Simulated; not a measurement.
Consider YN.

Input

```
crystal:
  lattice:
    - [0.0, 2.647993, 2.647993]
    - [2.647993, 0.0, 2.647993]
    - [2.647993, 2.647993, 0.0]
  atoms:
    - { symbol: "Y", position: [0.006419, 0.005059, -0.008716] }
    - { symbol: "N", position: [0.249802, 0.257925, 0.246023] }
hamiltonian:
  xc: pbe
  pseudopotentials: { kind: paw }
kpoints:
  mp_grid: { grid: [9, 9, 9] }
scf:
  occupations: { method: fermi_dirac, width: 0.05 }
output:
  forces: true
  stress: true
  eigenvalues: true
  write_density: true
  write_potential: true
  elf: true
  volumetric_format: npy
```

Launched as:

```sh
dft run input.yaml --threads 2 --pin off --max-ram 5120MiB --backend cpu --events-out ev --progress --plain --runs-dir out
```

Below, planes, directions and counts refer to the conventional cell (a = 6.49 Å, b = 3.74 Å, c = 3.74 Å, α = 90.00°, β = 125.26°, γ = 90.00°).

Space group Cm (the run itself found P1); a structure from a database of computed crystals, not necessarily the ambient phase; changed on purpose from its base cell (atoms moved at random by about 0.05 A).

Computed with Kohn-Sham DFT of a periodic cell, PBE, built-in PAW.

Q: What will maps of the valence pseudo-density and electron localisation function show?

A: Y–N (2.28 Å): ρ is about 0.47 e/Å³ halfway; the ELF peaks at about 0.80 in the valence shell of N, 0.7 Å from its nucleus, and drops to about 0.20 between the two atoms; a closed-shell, largely ionic contact.

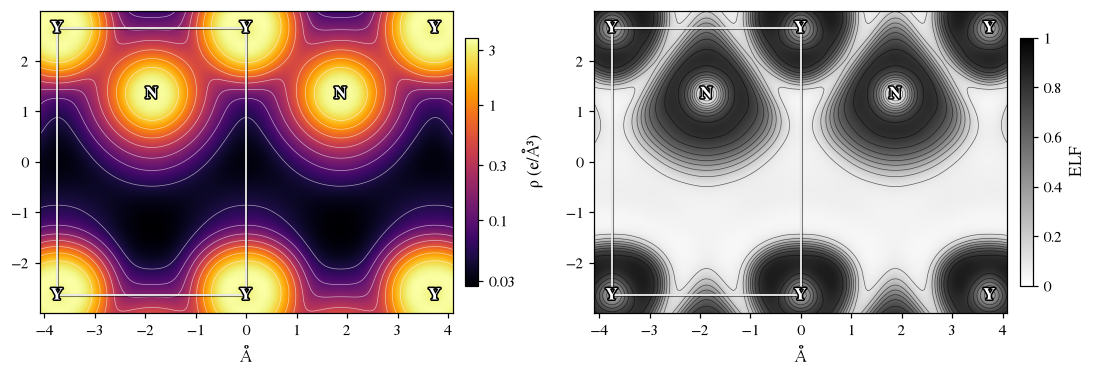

Computed valence pseudo-density and electron localisation function on the (101̄) plane of the conventional cell, in this order. 

The density is the valence pseudo-density of a PAW calculation; it isn't the true density close to the nuclei.

Timing: the PBE single point behind this (2 atoms in its input) took 21 s on 2 threads of AMD EPYC (Zen 3), with a peak memory of 0.51 GiB. The host was shared, so the time is rough. The program was a development build.
